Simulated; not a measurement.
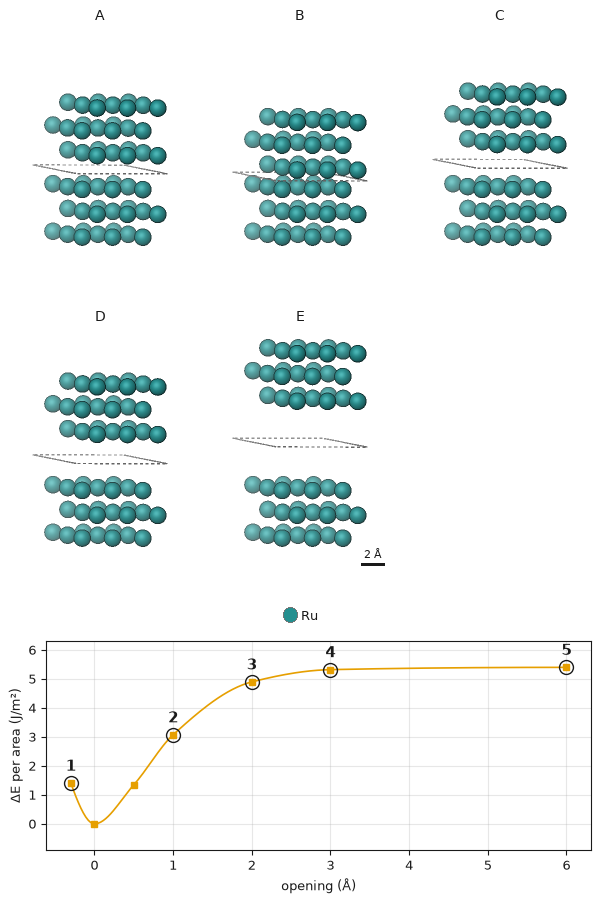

Energy scan for solid Ru (P6_3/mmc), in which the crystal is pulled apart rigidly along the normal of the (0 0 1) plane of the conventional cell, at a cut between a plane of Ru below and one of Ru above, 2.15 Å apart. One cut stands in each cell, which starts 12.9 Å high; nothing is relaxed, and the dashed outline marks the cut. The frames are shuffled; the numbered points of the plot belong to them. The picture is a spheres-only view of the layers on both sides of the cut, seen from the side, nearly along the cut plane.

Method: DFT PBE, scalar-relativistic, plane waves, PAW. (plane-wave cutoff 420 eV; k-point mesh 25 × 25 × 5; occupations gaussian; smearing width 0.15 eV; no spin polarisation). Energies (free energies at the smearing named) are counted from the relaxed crystal.

**Which frame belongs to which numbered point?**

Point 1 is frame B (the opening −0.30 Å, 1.40 J/m²); 2 is frame A (the opening 1.00 Å, 3.07 J/m²); 3 is frame C (the opening 2.00 Å, 4.90 J/m²); 4 is frame D (the opening 3.00 Å, 5.32 J/m²); 5 is frame E (the opening 6.00 Å, 5.40 J/m²). At the widest opening, 6.00 Å, the energy has risen by 5.40 J/m², where the curve has levelled off: this is the ideal work of separation, the sum of the two unrelaxed surface energies of a slab 12.9 Å thick. The steepest rise lies between 0.50 Å and 1.00 Å, with a mean traction of about 35 GPa. Pressing the cut together by 0.30 Å costs 1.40 J/m².

Run times: 7 of the runs behind this (PBE single point; inputs of 6 atoms) took 11 to 34 s of wall time each (median 23 s), on 2 threads of Intel Xeon Platinum 8488C (Sapphire Rapids). Launch command: `dft run input.yaml --threads 2 --pin off --max-ram 5120MiB --backend cpu --events-out ev --progress --plain --runs-dir out`. The hosts were shared, so the times are rough. The program was a development build.
